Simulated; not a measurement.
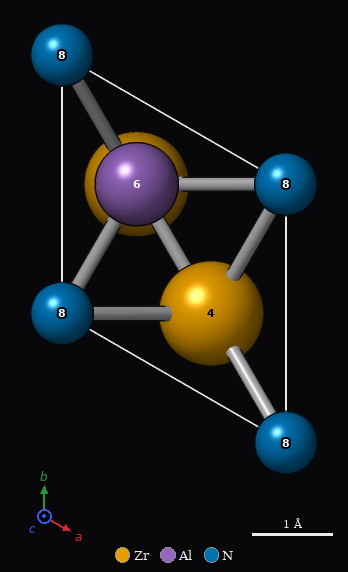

Starting structure of crystalline Zr₂AlN (set up in P6_3/mmc) (coarse preliminary run). Style: ball-and-stick. Shown: the cell of the calculation, along the c axis.

All numbers below come from DFT PBE+D3(BJ), scalar-relativistic, plane waves, PAW.

The input:
```yaml
crystal:
  lattice:
    - [3.26224184, 0.0, 0.0]
    - [-1.63112092, 2.82518435, 0.0]
    - [0.0, 0.0, 14.42790985]
  atoms:
    - { symbol: Zr, position: [0.66666669, 0.33333334, 0.589077] }
    - { symbol: Zr, position: [0.33333334, 0.66666669, 0.089077] }
    - { symbol: Zr, position: [0.33333334, 0.66666669, 0.410923] }
    - { symbol: Zr, position: [0.66666669, 0.33333334, 0.910923] }
    - { symbol: Al, position: [0.66666669, 0.33333334, 0.25] }
    - { symbol: Al, position: [0.33333334, 0.66666669, 0.75] }
    - { symbol: "N", position: [0.0, 0.0, 0.5] }
    - { symbol: "N", position: [0.0, 0.0, 0.0] }
basis:
  ecutwfc: 420
kpoints:
  mp_grid: { grid: [6, 6, 2] }
hamiltonian:
  xc: pbe
  dispersion: d3bj
scf:
  occupations: { method: gaussian, width: 0.1 }
  lower_state_search: "off"
output:
  forces: true
  stress: true
  eigenvalues: true
relax:
  adjacent_minimum: "off"
  f_tol: 0.04
  max_steps: 70
  cell: { stress_tol: 0.4 }
```

Launched with:
```bash
dft run input.yaml --threads 1 --pin off --max-ram 2048MiB --backend cpu --events-out ev --progress --plain --runs-dir out
```

What does the optimiser find from here?

No atom moves by more than 0.005 Å relative to the cell. The drawn cell changes as follows: a = b 3.262 → 3.222 Å (−1.2 %), c 14.428 → 14.287 Å (−1.0 %); the volume changes by −3.4 %. Near-neighbour distances that change, for instance: Zr1–Zr1 3.262 → 3.222 Å, Zr1–Zr3 3.187 → 3.149 Å, Zr1–Al6 2.990 → 2.959 Å, Zr1–N7 2.280 → 2.253 Å. The space group stays P6_3/mmc (No. 194). After 3 accepted moves (5 points after the start) the energy has fallen by 10.2 meV per atom. The largest force component goes from 0.3 to 0.0021 eV/Å. Pressure: −5.48 GPa at the start and −0.04 GPa at the end. The line search rejected the trial step at point 1 of the run, counted from 0. The SCF was repeated once at an unchanged geometry on a basis and grid sized afresh for the cell, which shifted the energy by 0.5 meV per atom at most. The run took 27 s on 1 thread of Arm Neoverse V2 (shared host), peak memory 0.41 GiB.

The end point in the same view:

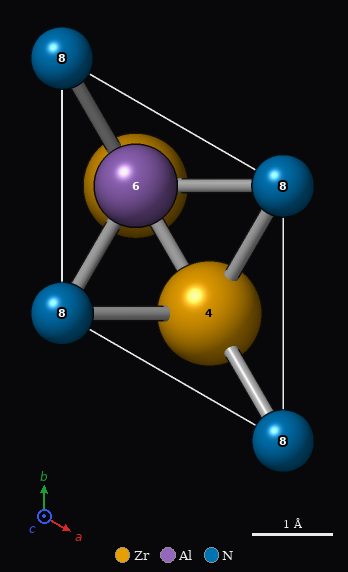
